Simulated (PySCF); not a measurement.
## Electronic-structure run, with input and output: Pb (part 2 of 3)

Pb (Fm-3m, 1 atom in the cell); Kohn-Sham DFT of a periodic cell in Gaussian orbitals, r2SCAN, DZVP-MOLOPT-SR/GTH-PBE, no spin polarisation (PySCF 2.14.0); 7×7×7 k-mesh, fermi-dirac of 0.05 eV. The structure derives from an entry of the Crystallography Open Database. It belongs to a series of runs on one base structure; here: functional = r2SCAN.

Geometry of the input (Å; fractional positions):
```
0.0000  2.4750  2.4750
2.4750  0.0000  2.4750
2.4750  2.4750  0.0000
Pb 0.0000  0.0000  0.0000
```

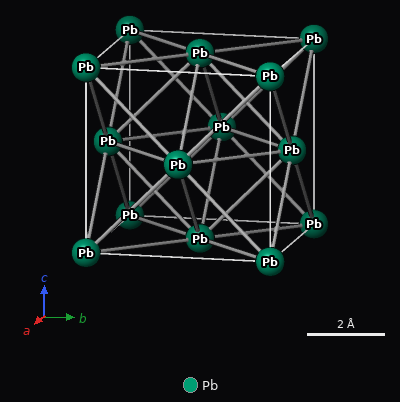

Fig. 1: The structure (ball-and-stick view of the cell 4 times as large as that of the calculation, set on its symmetry axes, seen slightly off an axis). An atom can appear more than once, as a periodic image.

## The program's output, continued
```
137:  0.285714,  0.714286,  0.571429    1/343
138:  0.285714,  0.714286,  0.714286    1/343
139:  0.285714,  0.714286,  0.857143    1/343
140:  0.285714,  0.857143, -0.000000    1/343
141:  0.285714,  0.857143,  0.142857    1/343
142:  0.285714,  0.857143,  0.285714    1/343
143:  0.285714,  0.857143,  0.428571    1/343
144:  0.285714,  0.857143,  0.571429    1/343
145:  0.285714,  0.857143,  0.714286    1/343
146:  0.285714,  0.857143,  0.857143    1/343
147:  0.428571, -0.000000, -0.000000    1/343
148:  0.428571,  0.000000,  0.142857    1/343
149:  0.428571,  0.000000,  0.285714    1/343
150:  0.428571, -0.000000,  0.428571    1/343
151:  0.428571,  0.000000,  0.571429    1/343
152:  0.428571, -0.000000,  0.714286    1/343
153:  0.428571,  0.000000,  0.857143    1/343
154:  0.428571,  0.142857,  0.000000    1/343
155:  0.428571,  0.142857,  0.142857    1/343
156:  0.428571,  0.142857,  0.285714    1/343
157:  0.428571,  0.142857,  0.428571    1/343
158:  0.428571,  0.142857,  0.571429    1/343
159:  0.428571,  0.142857,  0.714286    1/343
160:  0.428571,  0.142857,  0.857143    1/343
161:  0.428571,  0.285714,  0.000000    1/343
162:  0.428571,  0.285714,  0.142857    1/343
163:  0.428571,  0.285714,  0.285714    1/343
164:  0.428571,  0.285714,  0.428571    1/343
165:  0.428571,  0.285714,  0.571429    1/343
166:  0.428571,  0.285714,  0.714286    1/343
167:  0.428571,  0.285714,  0.857143    1/343
168:  0.428571,  0.428571, -0.000000    1/343
169:  0.428571,  0.428571,  0.142857    1/343
170:  0.428571,  0.428571,  0.285714    1/343
171:  0.428571,  0.428571,  0.428571    1/343
172:  0.428571,  0.428571,  0.571429    1/343
173:  0.428571,  0.428571,  0.714286    1/343
174:  0.428571,  0.428571,  0.857143    1/343
175:  0.428571,  0.571429,  0.000000    1/343
176:  0.428571,  0.571429,  0.142857    1/343
177:  0.428571,  0.571429,  0.285714    1/343
178:  0.428571,  0.571429,  0.428571    1/343
179:  0.428571,  0.571429,  0.571429    1/343
180:  0.428571,  0.571429,  0.714286    1/343
181:  0.428571,  0.571429,  0.857143    1/343
182:  0.428571,  0.714286,  0.000000    1/343
183:  0.428571,  0.714286,  0.142857    1/343
184:  0.428571,  0.714286,  0.285714    1/343
185:  0.428571,  0.714286,  0.428571    1/343
186:  0.428571,  0.714286,  0.571429    1/343
187:  0.428571,  0.714286,  0.714286    1/343
188:  0.428571,  0.714286,  0.857143    1/343
189:  0.428571,  0.857143,  0.000000    1/343
190:  0.428571,  0.857143,  0.142857    1/343
191:  0.428571,  0.857143,  0.285714    1/343
192:  0.428571,  0.857143,  0.428571    1/343
193:  0.428571,  0.857143,  0.571429    1/343
194:  0.428571,  0.857143,  0.714286    1/343
195:  0.428571,  0.857143,  0.857143    1/343
196:  0.571429, -0.000000, -0.000000    1/343
197:  0.571429,  0.000000,  0.142857    1/343
198:  0.571429, -0.000000,  0.285714    1/343
199:  0.571429,  0.000000,  0.428571    1/343
200:  0.571429, -0.000000,  0.571429    1/343
201:  0.571429, -0.000000,  0.714286    1/343
202:  0.571429, -0.000000,  0.857143    1/343
203:  0.571429,  0.142857, -0.000000    1/343
204:  0.571429,  0.142857,  0.142857    1/343
205:  0.571429,  0.142857,  0.285714    1/343
206:  0.571429,  0.142857,  0.428571    1/343
207:  0.571429,  0.142857,  0.571429    1/343
208:  0.571429,  0.142857,  0.714286    1/343
209:  0.571429,  0.142857,  0.857143    1/343
210:  0.571429,  0.285714,  0.000000    1/343
211:  0.571429,  0.285714,  0.142857    1/343
212:  0.571429,  0.285714,  0.285714    1/343
213:  0.571429,  0.285714,  0.428571    1/343
214:  0.571429,  0.285714,  0.571429    1/343
215:  0.571429,  0.285714,  0.714286    1/343
216:  0.571429,  0.285714,  0.857143    1/343
217:  0.571429,  0.428571,  0.000000    1/343
218:  0.571429,  0.428571,  0.142857    1/343
219:  0.571429,  0.428571,  0.285714    1/343
220:  0.571429,  0.428571,  0.428571    1/343
221:  0.571429,  0.428571,  0.571429    1/343
222:  0.571429,  0.428571,  0.714286    1/343
223:  0.571429,  0.428571,  0.857143    1/343
224:  0.571429,  0.571429,  0.000000    1/343
225:  0.571429,  0.571429,  0.142857    1/343
226:  0.571429,  0.571429,  0.285714    1/343
227:  0.571429,  0.571429,  0.428571    1/343
228:  0.571429,  0.571429,  0.571429    1/343
229:  0.571429,  0.571429,  0.714286    1/343
230:  0.571429,  0.571429,  0.857143    1/343
231:  0.571429,  0.714286, -0.000000    1/343
232:  0.571429,  0.714286,  0.142857    1/343
233:  0.571429,  0.714286,  0.285714    1/343
234:  0.571429,  0.714286,  0.428571    1/343
235:  0.571429,  0.714286,  0.571429    1/343
236:  0.571429,  0.714286,  0.714286    1/343
237:  0.571429,  0.714286,  0.857143    1/343
238:  0.571429,  0.857143,  0.000000    1/343
239:  0.571429,  0.857143,  0.142857    1/343
240:  0.571429,  0.857143,  0.285714    1/343
241:  0.571429,  0.857143,  0.428571    1/343
242:  0.571429,  0.857143,  0.571429    1/343
243:  0.571429,  0.857143,  0.714286    1/343
244:  0.571429,  0.857143,  0.857143    1/343
245:  0.714286, -0.000000, -0.000000    1/343
246:  0.714286, -0.000000,  0.142857    1/343
247:  0.714286,  0.000000,  0.285714    1/343
248:  0.714286, -0.000000,  0.428571    1/343
249:  0.714286, -0.000000,  0.571429    1/343
250:  0.714286,  0.000000,  0.714286    1/343
251:  0.714286, -0.000000,  0.857143    1/343
252:  0.714286,  0.142857, -0.000000    1/343
253:  0.714286,  0.142857,  0.142857    1/343
254:  0.714286,  0.142857,  0.285714    1/343
255:  0.714286,  0.142857,  0.428571    1/343
256:  0.714286,  0.142857,  0.571429    1/343
257:  0.714286,  0.142857,  0.714286    1/343
258:  0.714286,  0.142857,  0.857143    1/343
259:  0.714286,  0.285714,  0.000000    1/343
260:  0.714286,  0.285714,  0.142857    1/343
261:  0.714286,  0.285714,  0.285714    1/343
262:  0.714286,  0.285714,  0.428571    1/343
263:  0.714286,  0.285714,  0.571429    1/343
264:  0.714286,  0.285714,  0.714286    1/343
265:  0.714286,  0.285714,  0.857143    1/343
266:  0.714286,  0.428571, -0.000000    1/343
267:  0.714286,  0.428571,  0.142857    1/343
268:  0.714286,  0.428571,  0.285714    1/343
269:  0.714286,  0.428571,  0.428571    1/343
270:  0.714286,  0.428571,  0.571429    1/343
271:  0.714286,  0.428571,  0.714286    1/343
272:  0.714286,  0.428571,  0.857143    1/343
273:  0.714286,  0.571429, -0.000000    1/343
274:  0.714286,  0.571429,  0.142857    1/343
275:  0.714286,  0.571429,  0.285714    1/343
276:  0.714286,  0.571429,  0.428571    1/343
277:  0.714286,  0.571429,  0.571429    1/343
278:  0.714286,  0.571429,  0.714286    1/343
279:  0.714286,  0.571429,  0.857143    1/343
280:  0.714286,  0.714286,  0.000000    1/343
281:  0.714286,  0.714286,  0.142857    1/343
282:  0.714286,  0.714286,  0.285714    1/343
283:  0.714286,  0.714286,  0.428571    1/343
284:  0.714286,  0.714286,  0.571429    1/343
285:  0.714286,  0.714286,  0.714286    1/343
286:  0.714286,  0.714286,  0.857143    1/343
287:  0.714286,  0.857143, -0.000000    1/343
288:  0.714286,  0.857143,  0.142857    1/343
289:  0.714286,  0.857143,  0.285714    1/343
290:  0.714286,  0.857143,  0.428571    1/343
291:  0.714286,  0.857143,  0.571429    1/343
292:  0.714286,  0.857143,  0.714286    1/343
293:  0.714286,  0.857143,  0.857143    1/343
294:  0.857143, -0.000000, -0.000000    1/343
295:  0.857143,  0.000000,  0.142857    1/343
296:  0.857143,  0.000000,  0.285714    1/343
297:  0.857143, -0.000000,  0.428571    1/343
298:  0.857143,  0.000000,  0.571429    1/343
299:  0.857143, -0.000000,  0.714286    1/343
300:  0.857143, -0.000000,  0.857143    1/343
301:  0.857143,  0.142857,  0.000000    1/343
302:  0.857143,  0.142857,  0.142857    1/343
303:  0.857143,  0.142857,  0.285714    1/343
304:  0.857143,  0.142857,  0.428571    1/343
305:  0.857143,  0.142857,  0.571429    1/343
306:  0.857143,  0.142857,  0.714286    1/343
307:  0.857143,  0.142857,  0.857143    1/343
308:  0.857143,  0.285714,  0.000000    1/343
309:  0.857143,  0.285714,  0.142857    1/343
310:  0.857143,  0.285714,  0.285714    1/343
311:  0.857143,  0.285714,  0.428571    1/343
312:  0.857143,  0.285714,  0.571429    1/343
313:  0.857143,  0.285714,  0.714286    1/343
314:  0.857143,  0.285714,  0.857143    1/343
315:  0.857143,  0.428571, -0.000000    1/343
316:  0.857143,  0.428571,  0.142857    1/343
317:  0.857143,  0.428571,  0.285714    1/343
318:  0.857143,  0.428571,  0.428571    1/343
319:  0.857143,  0.428571,  0.571429    1/343
320:  0.857143,  0.428571,  0.714286    1/343
321:  0.857143,  0.428571,  0.857143    1/343
322:  0.857143,  0.571429,  0.000000    1/343
323:  0.857143,  0.571429,  0.142857    1/343
324:  0.857143,  0.571429,  0.285714    1/343
325:  0.857143,  0.571429,  0.428571    1/343
326:  0.857143,  0.571429,  0.571429    1/343
327:  0.857143,  0.571429,  0.714286    1/343
328:  0.857143,  0.571429,  0.857143    1/343
329:  0.857143,  0.714286, -0.000000    1/343
330:  0.857143,  0.714286,  0.142857    1/343
331:  0.857143,  0.714286,  0.285714    1/343
332:  0.857143,  0.714286,  0.428571    1/343
333:  0.857143,  0.714286,  0.571429    1/343
334:  0.857143,  0.714286,  0.714286    1/343
335:  0.857143,  0.714286,  0.857143    1/343
336:  0.857143,  0.857143, -0.000000    1/343
337:  0.857143,  0.857143,  0.142857    1/343
338:  0.857143,  0.857143,  0.285714    1/343
339:  0.857143,  0.857143,  0.428571    1/343
340:  0.857143,  0.857143,  0.571429    1/343
341:  0.857143,  0.857143,  0.714286    1/343
342:  0.857143,  0.857143,  0.857143    1/343
time reversal: False
k-points in IBZ                         weights
  0:  0.000000,  0.000000,  0.000000    1/343
  1:  0.000000,  0.000000,  0.142857    1/343
  2:  0.000000,  0.000000,  0.285714    1/343
  3:  0.000000,  0.000000,  0.428571    1/343
  4:  0.000000,  0.000000,  0.571429    1/343
  5:  0.000000,  0.000000,  0.714286    1/343
  6:  0.000000,  0.000000,  0.857143    1/343
  7: -0.000000,  0.142857,  0.000000    1/343
  8: -0.000000,  0.142857,  0.142857    1/343
  9:  0.000000,  0.142857,  0.285714    1/343
 10: -0.000000,  0.142857,  0.428571    1/343
 11: -0.000000,  0.142857,  0.571429    1/343
 12:  0.000000,  0.142857,  0.714286    1/343
 13: -0.000000,  0.142857,  0.857143    1/343
 14: -0.000000,  0.285714,  0.000000    1/343
 15: -0.000000,  0.285714,  0.142857    1/343
 16: -0.000000,  0.285714,  0.285714    1/343
 17:  0.000000,  0.285714,  0.428571    1/343
 18:  0.000000,  0.285714,  0.571429    1/343
 19:  0.000000,  0.285714,  0.714286    1/343
 20: -0.000000,  0.285714,  0.857143    1/343
 21: -0.000000,  0.428571,  0.000000    1/343
 22:  0.000000,  0.428571,  0.142857    1/343
 23:  0.000000,  0.428571,  0.285714    1/343
 24: -0.000000,  0.428571,  0.428571    1/343
 25:  0.000000,  0.428571,  0.571429    1/343
 26:  0.000000,  0.428571,  0.714286    1/343
 27:  0.000000,  0.428571,  0.857143    1/343
 28: -0.000000,  0.571429,  0.000000    1/343
 29:  0.000000,  0.571429,  0.142857    1/343
 30: -0.000000,  0.571429,  0.285714    1/343
 31: -0.000000,  0.571429,  0.428571    1/343
 32: -0.000000,  0.571429,  0.571429    1/343
 33: -0.000000,  0.571429,  0.714286    1/343
 34:  0.000000,  0.571429,  0.857143    1/343
 35: -0.000000,  0.714286,  0.000000    1/343
 36:  0.000000,  0.714286,  0.142857    1/343
 37:  0.000000,  0.714286,  0.285714    1/343
 38: -0.000000,  0.714286,  0.428571    1/343
 39: -0.000000,  0.714286,  0.571429    1/343
 40:  0.000000,  0.714286,  0.714286    1/343
 41: -0.000000,  0.714286,  0.857143    1/343
 42: -0.000000,  0.857143,  0.000000    1/343
 43:  0.000000,  0.857143,  0.142857    1/343
 44:  0.000000,  0.857143,  0.285714    1/343
 45: -0.000000,  0.857143,  0.428571    1/343
 46:  0.000000,  0.857143,  0.571429    1/343
 47:  0.000000,  0.857143,  0.714286    1/343
 48: -0.000000,  0.857143,  0.857143    1/343
 49:  0.142857, -0.000000, -0.000000    1/343
 50:  0.142857, -0.000000,  0.142857    1/343
 51:  0.142857, -0.000000,  0.285714    1/343
 52:  0.142857, -0.000000,  0.428571    1/343
 53:  0.142857,  0.000000,  0.571429    1/343
 54:  0.142857,  0.000000,  0.714286    1/343
 55:  0.142857, -0.000000,  0.857143    1/343
 56:  0.142857,  0.142857,  0.000000    1/343
 57:  0.142857,  0.142857,  0.142857    1/343
 58:  0.142857,  0.142857,  0.285714    1/343
 59:  0.142857,  0.142857,  0.428571    1/343
 60:  0.142857,  0.142857,  0.571429    1/343
 61:  0.142857,  0.142857,  0.714286    1/343
 62:  0.142857,  0.142857,  0.857143    1/343
 63:  0.142857,  0.285714, -0.000000    1/343
 64:  0.142857,  0.285714,  0.142857    1/343
 65:  0.142857,  0.285714,  0.285714    1/343
 66:  0.142857,  0.285714,  0.428571    1/343
 67:  0.142857,  0.285714,  0.571429    1/343
 68:  0.142857,  0.285714,  0.714286    1/343
 69:  0.142857,  0.285714,  0.857143    1/343
 70:  0.142857,  0.428571, -0.000000    1/343
 71:  0.142857,  0.428571,  0.142857    1/343
 72:  0.142857,  0.428571,  0.285714    1/343
 73:  0.142857,  0.428571,  0.428571    1/343
 74:  0.142857,  0.428571,  0.571429    1/343
 75:  0.142857,  0.428571,  0.714286    1/343
 76:  0.142857,  0.428571,  0.857143    1/343
 77:  0.142857,  0.571429,  0.000000    1/343
 78:  0.142857,  0.571429,  0.142857    1/343
 79:  0.142857,  0.571429,  0.285714    1/343
 80:  0.142857,  0.571429,  0.428571    1/343
 81:  0.142857,  0.571429,  0.571429    1/343
 82:  0.142857,  0.571429,  0.714286    1/343
 83:  0.142857,  0.571429,  0.857143    1/343
 84:  0.142857,  0.714286,  0.000000    1/343
 85:  0.142857,  0.714286,  0.142857    1/343
 86:  0.142857,  0.714286,  0.285714    1/343
 87:  0.142857,  0.714286,  0.428571    1/343
 88:  0.142857,  0.714286,  0.571429    1/343
 89:  0.142857,  0.714286,  0.714286    1/343
 90:  0.142857,  0.714286,  0.857143    1/343
 91:  0.142857,  0.857143, -0.000000    1/343
 92:  0.142857,  0.857143,  0.142857    1/343
 93:  0.142857,  0.857143,  0.285714    1/343
 94:  0.142857,  0.857143,  0.428571    1/343
 95:  0.142857,  0.857143,  0.571429    1/343
 96:  0.142857,  0.857143,  0.714286    1/343
 97:  0.142857,  0.857143,  0.857143    1/343
 98:  0.285714, -0.000000, -0.000000    1/343
 99:  0.285714,  0.000000,  0.142857    1/343
100:  0.285714, -0.000000,  0.285714    1/343
101:  0.285714,  0.000000,  0.428571    1/343
102:  0.285714, -0.000000,  0.571429    1/343
103:  0.285714,  0.000000,  0.714286    1/343
104:  0.285714, -0.000000,  0.857143    1/343
105:  0.285714,  0.142857, -0.000000    1/343
106:  0.285714,  0.142857,  0.142857    1/343
107:  0.285714,  0.142857,  0.285714    1/343
108:  0.285714,  0.142857,  0.428571    1/343
109:  0.285714,  0.142857,  0.571429    1/343
110:  0.285714,  0.142857,  0.714286    1/343
111:  0.285714,  0.142857,  0.857143    1/343
112:  0.285714,  0.285714,  0.000000    1/343
113:  0.285714,  0.285714,  0.142857    1/343
114:  0.285714,  0.285714,  0.285714    1/343
115:  0.285714,  0.285714,  0.428571    1/343
116:  0.285714,  0.285714,  0.571429    1/343
117:  0.285714,  0.285714,  0.714286    1/343
118:  0.285714,  0.285714,  0.857143    1/343
119:  0.285714,  0.428571,  0.000000    1/343
120:  0.285714,  0.428571,  0.142857    1/343
121:  0.285714,  0.428571,  0.285714    1/343
122:  0.285714,  0.428571,  0.428571    1/343
123:  0.285714,  0.428571,  0.571429    1/343
124:  0.285714,  0.428571,  0.714286    1/343
125:  0.285714,  0.428571,  0.857143    1/343
126:  0.285714,  0.571429, -0.000000    1/343
127:  0.285714,  0.571429,  0.142857    1/343
128:  0.285714,  0.571429,  0.285714    1/343
129:  0.285714,  0.571429,  0.428571    1/343
130:  0.285714,  0.571429,  0.571429    1/343
131:  0.285714,  0.571429,  0.714286    1/343
132:  0.285714,  0.571429,  0.857143    1/343
133:  0.285714,  0.714286,  0.000000    1/343
134:  0.285714,  0.714286,  0.142857    1/343
135:  0.285714,  0.714286,  0.285714    1/343
136:  0.285714,  0.714286,  0.428571    1/343
137:  0.285714,  0.714286,  0.571429    1/343
138:  0.285714,  0.714286,  0.714286    1/343
139:  0.285714,  0.714286,  0.857143    1/343
140:  0.285714,  0.857143, -0.000000    1/343
141:  0.285714,  0.857143,  0.142857    1/343
142:  0.285714,  0.857143,  0.285714    1/343
143:  0.285714,  0.857143,  0.428571    1/343
144:  0.285714,  0.857143,  0.571429    1/343
145:  0.285714,  0.857143,  0.714286    1/343
146:  0.285714,  0.857143,  0.857143    1/343
147:  0.428571, -0.000000, -0.000000    1/343
148:  0.428571,  0.000000,  0.142857    1/343
149:  0.428571,  0.000000,  0.285714    1/343
150:  0.428571, -0.000000,  0.428571    1/343
151:  0.428571,  0.000000,  0.571429    1/343
152:  0.428571,  0.000000,  0.714286    1/343
153:  0.428571,  0.000000,  0.857143    1/343
154:  0.428571,  0.142857,  0.000000    1/343
155:  0.428571,  0.142857,  0.142857    1/343
156:  0.428571,  0.142857,  0.285714    1/343
157:  0.428571,  0.142857,  0.428571    1/343
158:  0.428571,  0.142857,  0.571429    1/343
159:  0.428571,  0.142857,  0.714286    1/343
160:  0.428571,  0.142857,  0.857143    1/343
161:  0.428571,  0.285714,  0.000000    1/343
162:  0.428571,  0.285714,  0.142857    1/343
163:  0.428571,  0.285714,  0.285714    1/343
164:  0.428571,  0.285714,  0.428571    1/343
165:  0.428571,  0.285714,  0.571429    1/343
166:  0.428571,  0.285714,  0.714286    1/343
167:  0.428571,  0.285714,  0.857143    1/343
168:  0.428571,  0.428571, -0.000000    1/343
169:  0.428571,  0.428571,  0.142857    1/343
170:  0.428571,  0.428571,  0.285714    1/343
171:  0.428571,  0.428571,  0.428571    1/343
172:  0.428571,  0.428571,  0.571429    1/343
173:  0.428571,  0.428571,  0.714286    1/343
174:  0.428571,  0.428571,  0.857143    1/343
175:  0.428571,  0.571429,  0.000000    1/343
176:  0.428571,  0.571429,  0.142857    1/343
177:  0.428571,  0.571429,  0.285714    1/343
178:  0.428571,  0.571429,  0.428571    1/343
179:  0.428571,  0.571429,  0.571429    1/343
180:  0.428571,  0.571429,  0.714286    1/343
181:  0.428571,  0.571429,  0.857143    1/343
182:  0.428571,  0.714286, -0.000000    1/343
183:  0.428571,  0.714286,  0.142857    1/343
184:  0.428571,  0.714286,  0.285714    1/343
185:  0.428571,  0.714286,  0.428571    1/343
186:  0.428571,  0.714286,  0.571429    1/343
187:  0.428571,  0.714286,  0.714286    1/343
188:  0.428571,  0.714286,  0.857143    1/343
189:  0.428571,  0.857143,  0.000000    1/343
190:  0.428571,  0.857143,  0.142857    1/343
191:  0.428571,  0.857143,  0.285714    1/343
192:  0.428571,  0.857143,  0.428571    1/343
193:  0.428571,  0.857143,  0.571429    1/343
194:  0.428571,  0.857143,  0.714286    1/343
195:  0.428571,  0.857143,  0.857143    1/343
196:  0.571429, -0.000000, -0.000000    1/343
197:  0.571429,  0.000000,  0.142857    1/343
198:  0.571429,  0.000000,  0.285714    1/343
199:  0.571429, -0.000000,  0.428571    1/343
200:  0.571429, -0.000000,  0.571429    1/343
201:  0.571429, -0.000000,  0.714286    1/343
202:  0.571429,  0.000000,  0.857143    1/343
203:  0.571429,  0.142857, -0.000000    1/343
204:  0.571429,  0.142857,  0.142857    1/343
205:  0.571429,  0.142857,  0.285714    1/343
206:  0.571429,  0.142857,  0.428571    1/343
207:  0.571429,  0.142857,  0.571429    1/343
208:  0.571429,  0.142857,  0.714286    1/343
209:  0.571429,  0.142857,  0.857143    1/343
210:  0.571429,  0.285714, -0.000000    1/343
211:  0.571429,  0.285714,  0.142857    1/343
212:  0.571429,  0.285714,  0.285714    1/343
213:  0.571429,  0.285714,  0.428571    1/343
214:  0.571429,  0.285714,  0.571429    1/343
```
